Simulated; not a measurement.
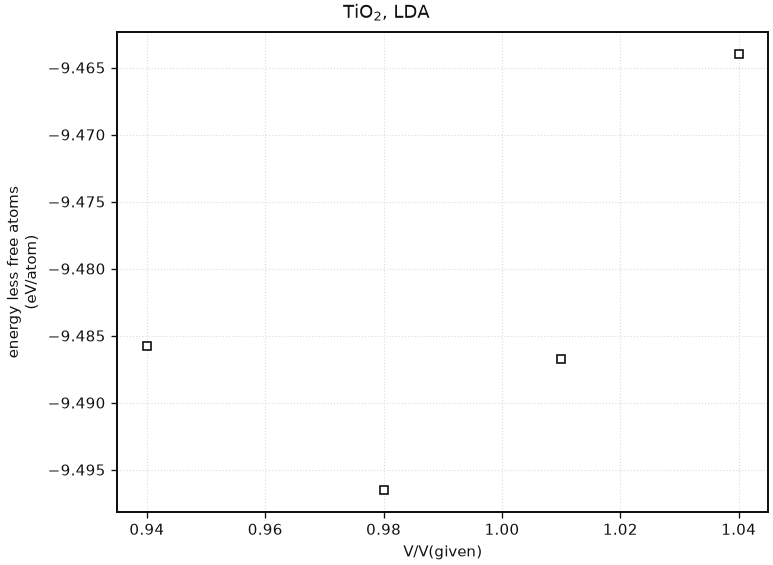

The picture above shows the energy less free atoms against V/V(given) for TiO₂, space group I4_1/amd (No. 141).

Starting cell:
```xyz
6
Lattice="-1.8925 1.8925 4.7570 1.8925 -1.8925 4.7570 1.8925 1.8925 -4.7570" Properties=species:S:1:pos:R:3 pbc="T T T"
Ti    0.0000    0.0000    0.0000
Ti    0.0000    1.8925    2.3785
O     0.0000    0.0000    1.9656
O     0.0000    1.8925    4.3441
O     0.0000    1.8925    0.4129
O     0.0000    0.0000    7.5484
```

Method: periodic Kohn-Sham DFT of a crystal at fixed atoms, scaled to the stated factor times the given cell; pressure positive in compression, energy less spherical unpolarised free atoms. Level: LDA.

- method: all-electron LAPW
- relativity: scalar
- k mesh: 13×13×13
- occupations: Fermi–Dirac
- smearing width: 0.08 eV
- basis error target: 1 (meV/atom)
- nucleus: Gaussian

V(given) is 11.36 Å³/atom.

From this curve and the settings, what does the calculation give for the pressure at the same points?

The pressure falls from 9.2 GPa at V/V(given) 0.94 to −13.4 GPa at 1.04, and changes sign near 0.98.

| V/V(given) | pressure (GPa) |
| --- | --- |
| 0.94 | 9.2 |
| 0.98 | −1.3 |
| 1.01 | −7.8 |
| 1.04 | −13.4 |

Caveats: the atomic fractions, and in a volume scan the shape, are frozen while scaling, which makes layered, chain and framework solids too stiff.

Cost: 4 timed runs behind this (inputs of 6 atoms) needed 72 to 81 s of wall time each, on 2 threads of Intel Xeon 6975P-C (Granite Rapids). Launch command: `dft run input.yaml --threads 2 --pin off --max-ram 8192MiB --backend cpu --events-out ev --progress --plain --runs-dir out`. The hosts were shared with other jobs. The program was a development build.
